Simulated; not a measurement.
## TiO$_{2}$: geometry relaxation (part 1 of 3)

- system: TiO$_{2}$ (slab, 24 atoms in the cell)
- method: DFT PBE+D3(BJ), scalar-relativistic, plane waves, PAW, no spin polarisation

The structure derives from an entry of the Crystallography Open Database. The input holds or restrains some coordinates. It belongs to a series of runs on one base structure; here: clean slab, lower planes held. Figures and captions count atoms from 1; the log counts them from 0 in places.

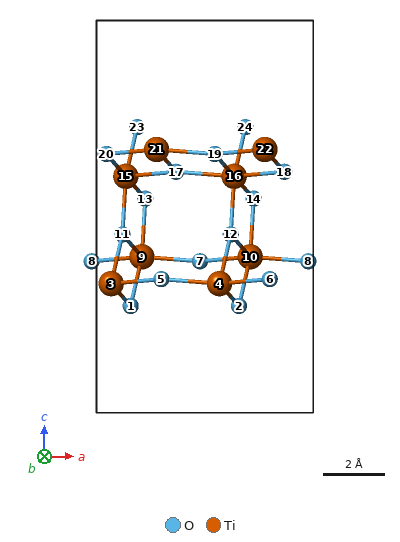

*The input geometry (ball-and-stick view of the cell of the calculation, with the vacuum cut short, along the b axis; atoms are numbered from 1 in the order of the input). An atom can appear more than once, as a periodic image.*

### Input file
```yaml
crystal:
  lattice:
    - [7.5747420722, 0.0, 0.0]
    - [-1.8936855181, 5.1466543507, 0.0]
    - [0.0, 0.0, 21.8678571371]
  atoms:
    - { symbol: O, position: [0.1576574043, 0.6306296174, 0.3658337417] }
    - { symbol: O, position: [0.6576574043, 0.6306296174, 0.3658337417] }
    - { symbol: Ti, position: [0.067691746, 0.270766984, 0.3993477693] }
    - { symbol: Ti, position: [0.567691746, 0.270766984, 0.3993477693] }
    - { symbol: O, position: [0.2995803408, 0.1983213634, 0.406094634] }
    - { symbol: O, position: [0.7995803408, 0.1983213634, 0.406094634] }
    - { symbol: O, position: [0.4777260876, 0.9109043506, 0.4328617968] }
    - { symbol: O, position: [0.9777260876, 0.9109043506, 0.4328617968] }
    - { symbol: Ti, position: [0.2096146825, 0.83845873, 0.4396086616] }
    - { symbol: Ti, position: [0.7096146825, 0.83845873, 0.4396086616] }
    - { symbol: O, position: [0.1196490241, 0.4785960966, 0.4731226891] }
    - { symbol: O, position: [0.6196490241, 0.4785960966, 0.4731226891] }
    - { symbol: O, position: [0.2253491503, 0.9013966014, 0.5268773109] }
    - { symbol: O, position: [0.7253491503, 0.9013966014, 0.5268773109] }
    - { symbol: Ti, position: [0.135383492, 0.541533968, 0.5603913384] }
    - { symbol: Ti, position: [0.635383492, 0.541533968, 0.5603913384] }
    - { symbol: O, position: [0.3672720868, 0.4690883474, 0.5671382032] }
    - { symbol: O, position: [0.8672720868, 0.4690883474, 0.5671382032] }
    - { symbol: O, position: [0.5454178336, 0.1816713346, 0.593905366] }
    - { symbol: O, position: [0.0454178336, 0.1816713346, 0.593905366] }
    - { symbol: Ti, position: [0.2773064285, 0.109225714, 0.6006522307] }
    - { symbol: Ti, position: [0.7773064285, 0.109225714, 0.6006522307] }
    - { symbol: O, position: [0.1873407701, 0.7493630806, 0.6341662583] }
    - { symbol: O, position: [0.6873407701, 0.7493630806, 0.6341662583] }
basis:
  ecutwfc: 420
kpoints:
  mp_grid: { grid: [2, 3, 1] }
hamiltonian:
  xc: pbe
  dispersion: d3bj
scf:
  occupations: { method: gaussian, width: 0.05 }
output:
  forces: true
  eigenvalues: true
  write_density: true
  write_potential: true
  elf: true
  volumetric_format: npy
relax:
  adjacent_minimum: "off"
  f_tol: 0.03
  max_steps: 70
  constraints: [{ sites: [0, 1, 2, 3, 4, 5, 6, 7, 8, 9, 10, 11] }]
efield:
  axis: 3
  dipole_correction: true
  ramp_width: 0.04
```

Run on 8 threads of Intel Xeon @ 2.50GHz (Skylake/Cascade Lake), 192 GiB of memory available, shared host.

Launched with:
```bash
dft run input.yaml --threads 8 --pin off --max-ram 20480MiB --backend cpu --events-out ev --progress --plain --runs-dir out
```

### Output
```
Engine: dft, x86_64-unknown-linux-gnu
Pseudopotentials: kind: paw
Pseudopotential: O, paw, valence charge 6, recommended cutoff 420 eV (normal), O.paw
Pseudopotential: Ti, paw, valence charge 12, recommended cutoff 420 eV (normal), Ti.paw
Functional definition: PBE
  parameter kappa = 0.804
  parameter beta = 0.06672455060314922
  exchange = pbe_x(kappa = kappa, mu = beta*pi^2/3)
  correlation = pbe_c(beta = beta)
Crystal: 24 atoms, lattice volume = 852.509 Å³
Basis set: ecut = 420 eV, 16637 PW (Γ), exchange–correlation on 108×80×300 points (8 copies of the dense FFT grid, shifted against one another)
Bands: 120, of which v1, the nominal top of the filled ones, is band 96 counted from 1 (95 counted from 0)
Symmetry: 2 space group operations
k-points: 4 of 6 (time reversal used)
Non-local potential: O, projectors of the file, l = 0: 2, l = 1: 2, l = 2: 1
Non-local potential: Ti, projectors of the file, l = 0: 3, l = 1: 2, l = 2: 3, l = 3: 1
PAW form: soft (Blöchl's): semilocal exchange-correlation on the pseudo side does not see the compensation charge
PAW one-centre angular grid: O, 110 points (default); XC on 64 Gauss nodes
PAW one-centre angular grid: Ti, 590 points (default); XC on 64 Gauss nodes
Initial density: superposition of atomic densities (neutral atoms: chi_scale 0, normalization atom), corrected by the library's trained network
Initial wavefunctions: pseudopotential atomic-orbital guess
Functional: x = pbe(κ = 0.804, μ = 0.2195149727645171), c = pbe(β = 0.06672455060314922)
SCF iter   1: F=—  HF=-29108.112068 eV  |F-HF|=—  |Δ(HF+E_count)|=         —  Δρ=3.28e-3  dr2=8.53e-2  ethr=1.77e-3  p=0.000 e·Å  D=1.08e-13 V/Å  ΔV_dip=-0.00 eV  dr2_dipole=1.98e-8  V_vac-E_F(+/−)=5.71/5.71 eV  ⟨swp⟩=6.2  Hψ=1891  notcnv=0
efield: sawtooth ramp at fractional position 0.9800 (placed from the atoms, in the widest stretch of the axis that holds none; the zero of the levels goes with the place), width 0.0400; the density the first Hamiltonian is built on has a dipole p = 0.000 e·Å; the dipole correction subtracts the counter field D = 1.08e-13 V/Å, which shifts the + side's vacuum level by -0.00 eV against the − side's; the planar-averaged density in the ramp window peaks in size at 8.1e-6 e/Å³
preconditioner: auto → Resta (q_TF=auto, 2.128 Å⁻¹)  ε∞=3.4  [insulator: Δε(μ)=1.884 eV  Ē_g=9.202 eV  σ=0.050 eV  W_gap=1.00  n_scr=146 (ndim 8)  ℏωp=14.4 eV  f_vac=0.643  D(μ)=0.00/eV (n_scr^D=0)  ε∞_Penn≈3.4  vacuum switching on, ρ_ref=6.1e-3 e/Å³]
SCF iter   2: F=—  HF=-29108.125445 eV  |F-HF|=—  |Δ(HF+E_count)|=   1.34e-2  Δρ=2.55e-3  dr2=5.27e-2  ethr=4.44e-5  p=-0.000 e·Å  D=-1.22e-5 V/Å  ΔV_dip=0.00 eV  dr2_dipole=9.03e-9  V_vac-E_F(+/−)=5.72/5.72 eV  ⟨swp⟩=2.0  Hψ=834  notcnv=0  defer=66
SCF iter   3: F=—  HF=-29108.119582 eV  |F-HF|=—  |Δ(HF+E_count)|=   5.86e-3  Δρ=1.03e-3  dr2=4.34e-3  ethr=2.75e-5  p=-0.000 e·Å  D=-6.75e-6 V/Å  ΔV_dip=0.00 eV  dr2_dipole=3.98e-9  V_vac-E_F(+/−)=5.72/5.72 eV  ⟨swp⟩=2.0  Hψ=636  notcnv=0  defer=66
SCF iter   4: F=—  HF=-29108.123380 eV  |F-HF|=—  |Δ(HF+E_count)|=   3.80e-3  Δρ=6.73e-4  dr2=4.12e-3  ethr=2.26e-6  p=0.000 e·Å  D=7.14e-6 V/Å  ΔV_dip=-0.00 eV  dr2_dipole=3.77e-9  V_vac-E_F(+/−)=5.73/5.73 eV  ⟨swp⟩=2.0  Hψ=702  notcnv=0  defer=50
SCF iter   5: F=—  HF=-29108.123070 eV  |F-HF|=—  |Δ(HF+E_count)|=   3.10e-4  Δρ=1.16e-4  dr2=8.32e-5  ethr=2.14e-6  p=0.000 e·Å  D=4.29e-6 V/Å  ΔV_dip=-0.00 eV  dr2_dipole=1.17e-9  V_vac-E_F(+/−)=5.73/5.73 eV  ⟨swp⟩=2.0  Hψ=624  notcnv=0  defer=47
SCF iter   6: F=—  HF=-29108.123121 eV  |F-HF|=—  |Δ(HF+E_count)|=   5.11e-5  Δρ=6.88e-5  dr2=2.66e-5  ethr=1.17e-8  p=0.000 e·Å  D=1.31e-6 V/Å  ΔV_dip=-0.00 eV  dr2_dipole=6.60e-11  V_vac-E_F(+/−)=5.73/5.73 eV  ⟨swp⟩=20.0  Hψ=5049  notcnv=0
SCF iter   7: F=-29108.123141 eV  HF=-29108.123148 eV  |F-HF|=6.26e-6  |Δ(HF+E_count)|=   2.71e-5  Δρ=3.74e-5  dr2=1.16e-5  ethr=1.17e-8  p=-0.000 e·Å  D=-1.08e-6 V/Å  ΔV_dip=0.00 eV  dr2_dipole=2.18e-10  V_vac-E_F(+/−)=5.73/5.73 eV  ⟨swp⟩=13.2  Hψ=4414  notcnv=0
SCF 1 converged in 7 iterations: F = -29108.123141 eV  dr2 = 1.16e-5
  greatest PAW one-centre occupation: 0.999 electrons in one spin orbital (limit 2), on the Ti atom at site 15 (counted from 0), in its partial waves of l = 0
relax step   1: F+E_penalty+E_count = -29108.12314143 eV  Δ(F+E_penalty+E_count) = +0.000e0 eV  max|allowed force component| = 3.839e0 eV/Å  Δτ_max = 0.0000 Å  (7 SCF iters, dr2 threshold 2.25e-5 eV, accepted)
Initial density: handed on by an earlier stage of this run
Initial wavefunctions: those handed on with the density
iter 1 solved again at ethr=3.65e-4 eV; its pass at ethr=3.10e-3 eV (dr2=7.01e-1 eV) is discarded
SCF iter   1: F=—  HF=-29109.431532 eV  |F-HF|=—  |Δ(HF+E_count)|=         —  Δρ=7.59e-3  dr2=7.03e-1  ethr=3.65e-4  p=-0.000 e·Å  D=-1.12e-7 V/Å  ΔV_dip=0.00 eV  dr2_dipole=5.93e-3  V_vac-E_F(+/−)=5.72/5.72 eV  ⟨swp⟩=1.2  Hψ=1576  notcnv=0  defer=57
efield: sawtooth ramp at fractional position 0.9800 (handed on by an earlier solve), width 0.0400; the density the first Hamiltonian is built on has a dipole p = -0.000 e·Å; the dipole correction subtracts the counter field D = -1.12e-7 V/Å, which shifts the + side's vacuum level by +0.00 eV against the − side's; the planar-averaged density in the ramp window peaks in size at 7.6e-6 e/Å³
preconditioner: auto → Resta (q_TF=auto, 2.128 Å⁻¹)  ε∞=3.4  [insulator: Δε(μ)=1.995 eV  Ē_g=9.295 eV  σ=0.050 eV  W_gap=1.00  n_scr=146 (ndim 8)  ℏωp=14.4 eV  f_vac=0.644  D(μ)=0.00/eV (n_scr^D=0)  ε∞_Penn≈3.4  vacuum switching on, ρ_ref=6.3e-3 e/Å³]
SCF iter   2: F=—  HF=-29109.292480 eV  |F-HF|=—  |Δ(HF+E_count)|=   1.39e-1  Δρ=4.40e-3  dr2=1.77e-1  ethr=3.65e-4  p=-0.035 e·Å  D=-7.37e-3 V/Å  ΔV_dip=0.16 eV  dr2_dipole=1.77e-4  V_vac-E_F(+/−)=5.87/5.71 eV  ⟨swp⟩=5.0  Hψ=909  notcnv=0  defer=59
SCF iter   3: F=—  HF=-29109.265071 eV  |F-HF|=—  |Δ(HF+E_count)|=   2.74e-2  Δρ=2.42e-3  dr2=7.12e-2  ethr=9.24e-5  p=-0.028 e·Å  D=-5.97e-3 V/Å  ΔV_dip=0.13 eV  dr2_dipole=9.40e-4  V_vac-E_F(+/−)=5.85/5.72 eV  ⟨swp⟩=3.5  Hψ=781  notcnv=0  defer=70
SCF iter   4: F=—  HF=-29109.255182 eV  |F-HF|=—  |Δ(HF+E_count)|=   9.89e-3  Δρ=9.60e-4  dr2=8.22e-3  ethr=3.71e-5  p=-0.043 e·Å  D=-9.08e-3 V/Å  ΔV_dip=0.20 eV  dr2_dipole=2.81e-5  V_vac-E_F(+/−)=5.92/5.72 eV  ⟨swp⟩=2.2  Hψ=706  notcnv=0  defer=68
SCF iter   5: F=—  HF=-29109.254561 eV  |F-HF|=—  |Δ(HF+E_count)|=   6.21e-4  Δρ=5.23e-4  dr2=2.12e-3  ethr=4.28e-6  p=-0.042 e·Å  D=-8.88e-3 V/Å  ΔV_dip=0.19 eV  dr2_dipole=2.97e-5  V_vac-E_F(+/−)=5.91/5.72 eV  ⟨swp⟩=2.0  Hψ=671  notcnv=0  defer=68
SCF iter   6: F=—  HF=-29109.254579 eV  |F-HF|=—  |Δ(HF+E_count)|=   1.86e-5  Δρ=2.82e-4  dr2=7.17e-4  ethr=1.11e-6  p=-0.045 e·Å  D=-9.47e-3 V/Å  ΔV_dip=0.21 eV  dr2_dipole=1.48e-6  V_vac-E_F(+/−)=5.93/5.72 eV  ⟨swp⟩=2.0  Hψ=652  notcnv=0  defer=68
SCF iter   7: F=-29109.254533 eV  HF=-29109.254524 eV  |F-HF|=8.63e-6  |Δ(HF+E_count)|=   5.49e-5  Δρ=7.87e-5  dr2=5.10e-5  ethr=5.21e-8  p=-0.045 e·Å  D=-9.53e-3 V/Å  ΔV_dip=0.21 eV  dr2_dipole=1.56e-6  V_vac-E_F(+/−)=5.93/5.72 eV  ⟨swp⟩=19.2  Hψ=4864  notcnv=0
SCF 2 converged in 7 iterations: F = -29109.254533 eV  dr2 = 5.10e-5
[... from here on the iterations of each SCF are left out, up to the last one ...]
relax step   2: F+E_penalty+E_count = -29109.25453299 eV  Δ(F+E_penalty+E_count) = -1.131e0 eV  max|allowed force component| = 2.070e0 eV/Å  Δτ_max = 0.1277 Å  (7 SCF iters, dr2 threshold 1.00e-4 eV, accepted)
efield: sawtooth ramp at fractional position 0.9800 (handed on by an earlier solve), width 0.0400; the density the first Hamiltonian is built on has a dipole p = -0.045 e·Å; the dipole correction subtracts the counter field D = -9.53e-3 V/Å, which shifts the + side's vacuum level by +0.21 eV against the − side's; the planar-averaged density in the ramp window peaks in size at 5.7e-6 e/Å³
preconditioner: auto → Resta (q_TF=auto, 2.128 Å⁻¹)  ε∞=3.3  [insulator: Δε(μ)=2.076 eV  Ē_g=9.390 eV  σ=0.050 eV  W_gap=1.00  n_scr=146 (ndim 8)  ℏωp=14.4 eV  f_vac=0.643  D(μ)=0.00/eV (n_scr^D=0)  ε∞_Penn≈3.3  vacuum switching on, ρ_ref=6.4e-3 e/Å³]
SCF 3 converged in 7 iterations: F = -29109.614885 eV  dr2 = 5.90e-5
relax step   3: F+E_penalty+E_count = -29109.61488459 eV  Δ(F+E_penalty+E_count) = -3.604e-1 eV  max|allowed force component| = 8.824e-1 eV/Å  Δτ_max = 0.1676 Å  (7 SCF iters, dr2 threshold 1.00e-4 eV, accepted)
efield: sawtooth ramp at fractional position 0.9800 (handed on by an earlier solve), width 0.0400; the density the first Hamiltonian is built on has a dipole p = -0.069 e·Å; the dipole correction subtracts the counter field D = -1.46e-2 V/Å, which shifts the + side's vacuum level by +0.32 eV against the − side's; the planar-averaged density in the ramp window peaks in size at 8.1e-6 e/Å³
preconditioner: auto → Resta (q_TF=auto, 2.128 Å⁻¹)  ε∞=3.4  [insulator: Δε(μ)=2.147 eV  Ē_g=9.375 eV  σ=0.050 eV  W_gap=1.00  n_scr=146 (ndim 8)  ℏωp=14.4 eV  f_vac=0.639  D(μ)=0.00/eV (n_scr^D=0)  ε∞_Penn≈3.4  vacuum switching on, ρ_ref=6.4e-3 e/Å³]
SCF 4 converged in 7 iterations: F = -29109.610295 eV  dr2 = 6.64e-5
relax step   4: F+E_penalty+E_count = -29109.61029544 eV  Δ(F+E_penalty+E_count) = +4.589e-3 eV  max|allowed force component| = 1.150e0 eV/Å  Δτ_max = 0.1157 Å  (7 SCF iters, dr2 threshold 1.00e-4 eV, rejected (line search))
efield: sawtooth ramp at fractional position 0.9800 (handed on by an earlier solve), width 0.0400; the density the first Hamiltonian is built on has a dipole p = 0.076 e·Å; the dipole correction subtracts the counter field D = 1.62e-2 V/Å, which shifts the + side's vacuum level by -0.35 eV against the − side's; the planar-averaged density in the ramp window peaks in size at 6.4e-6 e/Å³
preconditioner: auto → Resta (q_TF=auto, 2.128 Å⁻¹)  ε∞=3.4  [insulator: Δε(μ)=1.903 eV  Ē_g=9.381 eV  σ=0.050 eV  W_gap=1.00  n_scr=146 (ndim 8)  ℏωp=14.4 eV  f_vac=0.643  D(μ)=0.00/eV (n_scr^D=0)  ε∞_Penn≈3.4  vacuum switching on, ρ_ref=6.4e-3 e/Å³]
SCF 5 converged in 11 iterations: F = -29109.721147 eV  dr2 = 6.69e-8
relax step   5: F+E_penalty+E_count = -29109.72114691 eV  Δ(F+E_penalty+E_count) = -1.063e-1 eV  max|allowed force component| = 5.561e-2 eV/Å  Δτ_max = 0.0500 Å  (11 SCF iters, accepted)
SCF iter   1: F=—  HF=-29109.722350 eV  |F-HF|=—  |Δ(HF+E_count)|=         —  Δρ=3.54e-4  dr2=1.39e-3  ethr=8.92e-6  p=-0.036 e·Å  D=-7.60e-3 V/Å  ΔV_dip=0.17 eV  dr2_dipole=7.18e-5  V_vac-E_F(+/−)=5.85/5.69 eV  ⟨swp⟩=2.0  Hψ=810  notcnv=0  defer=21
efield: sawtooth ramp at fractional position 0.9800 (handed on by an earlier solve), width 0.0400; the density the first Hamiltonian is built on has a dipole p = -0.036 e·Å; the dipole correction subtracts the counter field D = -7.60e-3 V/Å, which shifts the + side's vacuum level by +0.17 eV against the − side's; the planar-averaged density in the ramp window peaks in size at 6.6e-6 e/Å³
preconditioner: auto → Resta (q_TF=auto, 2.128 Å⁻¹)  ε∞=3.4  [insulator: Δε(μ)=2.082 eV  Ē_g=9.365 eV  σ=0.050 eV  W_gap=1.00  n_scr=146 (ndim 8)  ℏωp=14.4 eV  f_vac=0.642  D(μ)=0.00/eV (n_scr^D=0)  ε∞_Penn≈3.4  vacuum switching on, ρ_ref=6.4e-3 e/Å³]
SCF iter   2: F=—  HF=-29109.722005 eV  |F-HF|=—  |Δ(HF+E_count)|=   3.45e-4  Δρ=1.88e-4  dr2=3.17e-4  ethr=7.23e-7  p=-0.032 e·Å  D=-6.69e-3 V/Å  ΔV_dip=0.15 eV  dr2_dipole=1.51e-8  V_vac-E_F(+/−)=5.84/5.69 eV  ⟨swp⟩=2.2  Hψ=691  notcnv=0  defer=25
SCF iter   3: F=—  HF=-29109.721936 eV  |F-HF|=—  |Δ(HF+E_count)|=   6.91e-5  Δρ=1.13e-4  dr2=1.42e-4  ethr=1.65e-7  p=-0.031 e·Å  D=-6.66e-3 V/Å  ΔV_dip=0.15 eV  dr2_dipole=3.79e-6  V_vac-E_F(+/−)=5.84/5.69 eV  ⟨swp⟩=2.0  Hψ=701  notcnv=0  defer=25
SCF iter   4: F=—  HF=-29109.721910 eV  |F-HF|=—  |Δ(HF+E_count)|=   2.62e-5  Δρ=4.70e-5  dr2=1.69e-5  ethr=7.39e-8  p=-0.030 e·Å  D=-6.46e-3 V/Å  ΔV_dip=0.14 eV  dr2_dipole=1.13e-7  V_vac-E_F(+/−)=5.83/5.69 eV  ⟨swp⟩=2.0  Hψ=640  notcnv=0  defer=25
SCF iter   5: F=—  HF=-29109.722231 eV  |F-HF|=—  |Δ(HF+E_count)|=   3.21e-4  Δρ=1.95e-5  dr2=2.61e-6  ethr=8.82e-9  p=-0.030 e·Å  D=-6.46e-3 V/Å  ΔV_dip=0.14 eV  dr2_dipole=1.63e-8  V_vac-E_F(+/−)=5.83/5.69 eV  ⟨swp⟩=2.0  Hψ=730  notcnv=0  defer=25
SCF iter   6: F=—  HF=-29109.722231 eV  |F-HF|=—  |Δ(HF+E_count)|=   2.56e-7  Δρ=1.05e-5  dr2=1.05e-6  ethr=1.36e-9  p=-0.030 e·Å  D=-6.45e-3 V/Å  ΔV_dip=0.14 eV  dr2_dipole=1.34e-8  V_vac-E_F(+/−)=5.83/5.69 eV  ⟨swp⟩=2.0  Hψ=617  notcnv=0  defer=25
SCF iter   7: F=—  HF=-29109.722231 eV  |F-HF|=—  |Δ(HF+E_count)|=   7.74e-9  Δρ=4.43e-6  dr2=1.70e-7  ethr=5.48e-10  p=-0.030 e·Å  D=-6.45e-3 V/Å  ΔV_dip=0.14 eV  dr2_dipole=2.42e-10  V_vac-E_F(+/−)=5.83/5.69 eV  ⟨swp⟩=2.0  Hψ=617  notcnv=0  defer=25
SCF iter   8: F=-29109.722231 eV  HF=-29109.722231 eV  |F-HF|=8.63e-9  |Δ(HF+E_count)|=   2.25e-8  Δρ=1.72e-6  dr2=1.99e-8  ethr=5.21e-11  p=-0.030 e·Å  D=-6.45e-3 V/Å  ΔV_dip=0.14 eV  dr2_dipole=1.94e-10  V_vac-E_F(+/−)=5.83/5.69 eV  ⟨swp⟩=14.2  Hψ=3402  notcnv=0
SCF 6 converged in 8 iterations: F = -29109.722231 eV  dr2 = 1.99e-8
relax step   6: F+E_penalty+E_count = -29109.72223120 eV  Δ(F+E_penalty+E_count) = -1.084e-3 eV  max|allowed force component| = 2.922e-2 eV/Å  Δτ_max = 0.0067 Å  (8 SCF iters, accepted)
```
